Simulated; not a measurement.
YSn3: several calculations on one system

### Relaxation

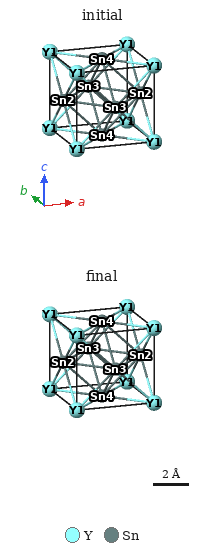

The structure of crystalline YSn$_{3}$ (set up in P4/mmm) before (top) and after (bottom) a relaxation, at one scale.

A ball-and-stick model of the cell of the calculation, seen from a free direction.

Case: biaxial strain in the a-b plane of +2.0 %; c and atoms relaxed.

All numbers below come from DFT PBEsol, scalar-relativistic, plane waves, PAW. Set-up: plane-wave cutoff 420 eV; k-point mesh 12 × 12 × 12; occupations gaussian; smearing width 0.1 eV; no spin polarisation; cell relaxed at fixed a, b, gamma; force threshold 0.008 eV/Å; at most 40 steps.

**Describe what moved and what it gained.**

No atom moves by more than 0.005 Å relative to the cell. The volume changes by −2.0 %, with a = b unchanged at 4.740 Å, c 4.591 → 4.500 Å (−2.0 %). Among the contacts that change: Y1–Sn2 3.300 → 3.268 Å, Sn2–Sn4 3.300 → 3.268 Å. The space group stays P4/mmm (No. 123). Over 1 accepted move (2 points after the start) the energy falls by 2.6 meV per atom. All forces vanish by symmetry, so only the cell relaxes. Pressure: −1.73 GPa at the start and −0.49 GPa at the end. At 1 point the geometry stayed and the basis and grid were re-selected for the new cell (energy shift of 0.1 meV per atom at most each time).

### Relaxation

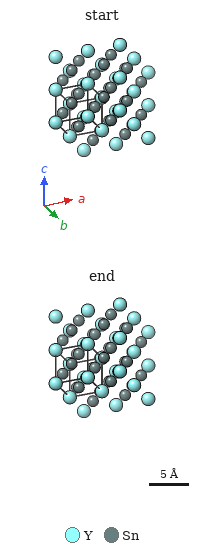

The structure of a crystal of YSn3 (set up in P4/mmm) before (top) and after (bottom) a relaxation, at one scale.

The picture is a spheres-only view of the cell of the calculation, repeated 2 × 2 × 2 with one cell outlined, seen from a free direction.

Case: biaxial strain in the a-b plane of -2.0 %; c and atoms relaxed.

Theory: DFT PBEsol, scalar-relativistic, plane waves, PAW. Set-up: plane-wave cutoff 420 eV; k-point mesh 12 × 12 × 12; occupations gaussian; smearing width 0.1 eV; no spin polarisation; cell relaxed at fixed a, b, gamma; force threshold 0.008 eV/Å; at most 40 steps.

> What changed between the two?

The atoms keep their places relative to the cell (all moves are under 0.005 Å). The volume changes by +2.0 %, with a = b unchanged at 4.554 Å, c 4.703 → 4.797 Å (+2.0 %). Near-neighbour distances that change, for instance: Sn–Y 3.273 → 3.307 Å, Sn–Sn 3.273 → 3.307 Å. The space group stays P4/mmm (No. 123). After 1 accepted move (2 points after the start) the energy has fallen by 10.3 meV per cell of the calculation. All forces vanish by symmetry, so only the cell relaxes. Pressure: 1.92 GPa at the start and 0.58 GPa at the end. The SCF was repeated once at an unchanged geometry on a basis and grid sized afresh for the cell, which shifted the energy by 0.4 meV per cell of the calculation at most.

### A change

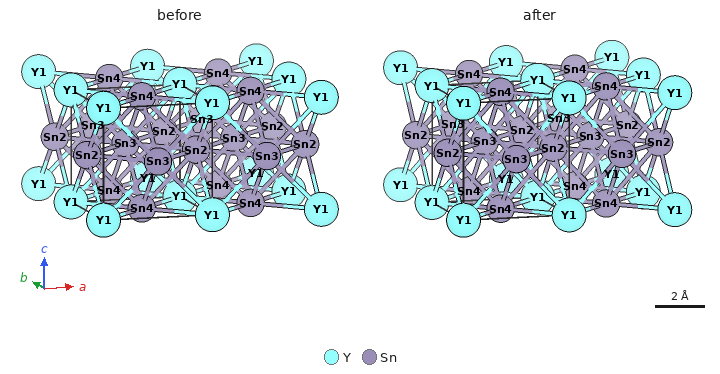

Left: crystalline YSn3 (set up in Pm-3m). Right: the same structure after one change, at the same scale. Style: ball-and-stick. Shown: the cell of the calculation, repeated 2 × 2 × 1 with one cell outlined, slightly off an axis.

Method: DFT PBEsol, scalar-relativistic, plane waves, PAW. (plane-wave cutoff 420 eV; k-point mesh 12 × 12 × 12; occupations gaussian; smearing width 0.1 eV; no spin polarisation)

**What was changed?**

Biaxial strain in the a–b plane, −3.0 %, is applied. The c axis and the atoms are relaxed.

**What does the change do?**

The volume changes by −1.7 %, with a = b 4.647 → 4.508 Å (−3.0 %), c 4.647 → 4.853 Å (+4.4 %). The atoms keep their places relative to the cell (all moves are under 0.005 Å). Some distances before and after: Sn–Y 3.286 → 3.187 to 3.312 Å, Sn–Sn 3.286 → 3.187 to 3.312 Å. The space group (tolerance 0.01 Å) goes from Pm-3m (No. 221) to P4/mmm (No. 123). It costs 5.3 meV per atom. The pressure goes from −0.1 to 1.3 GPa. The principal stresses (compression positive) are 0.0 GPa along c and 1.9 GPa across it.

### Series

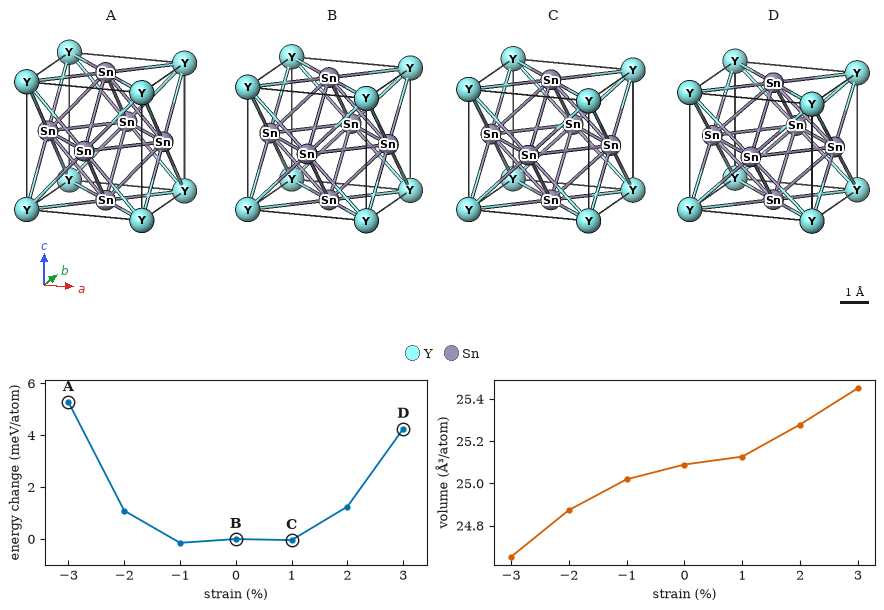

Members of a series of calculations on solid YSn$_{3}$ (set up in Pm-3m), marked on the first curve. A ball-and-stick model of the cell of the calculation, seen slightly off an axis.

Theory: DFT PBEsol, scalar-relativistic, plane waves, PAW. (plane-wave cutoff 420 eV; k-point mesh 12 × 12 × 12; occupations gaussian; smearing width 0.1 eV; no spin polarisation)

Which kind of strain is it, and how does the structure respond?

Biaxial strain in the a–b plane, c and atoms relaxed. A (strain −3.0 %): energy change 5.3 meV/atom, volume 24.65 Å³ per atom. B (strain 0.0 %): energy change 0.0 meV/atom, volume 25.09 Å³ per atom. C (strain 1.0 %): energy change 0.0 meV/atom, volume 25.13 Å³ per atom. D (strain 3.0 %): energy change 4.3 meV/atom, volume 25.45 Å³ per atom. The rest compares A with D. Cell: a = b 4.508 → 4.787 Å (+6.2 %), c 4.853 → 4.444 Å (−8.4 %). Volume +3.2 %. Some distances before and after: Sn–Y 3.187 → 3.385 Å, Sn–Sn 3.187 → 3.385 Å, Sn–Sn 3.312 → 3.266 Å.

Wall-clock times with 4 atoms in the input, where recorded: PBEsol single point, 14 s; PBEsol cell relaxation (6 runs), 1.9 to 2.7 min each. They ran on one thread of Arm Neoverse V2. Launch command: `dft run input.yaml --threads 1 --pin off --max-ram 2560MiB --backend cpu --events-out ev --progress --plain --runs-dir out`. This isn't a like-for-like benchmark. The hosts were shared, so the times are rough. The program was a development build.
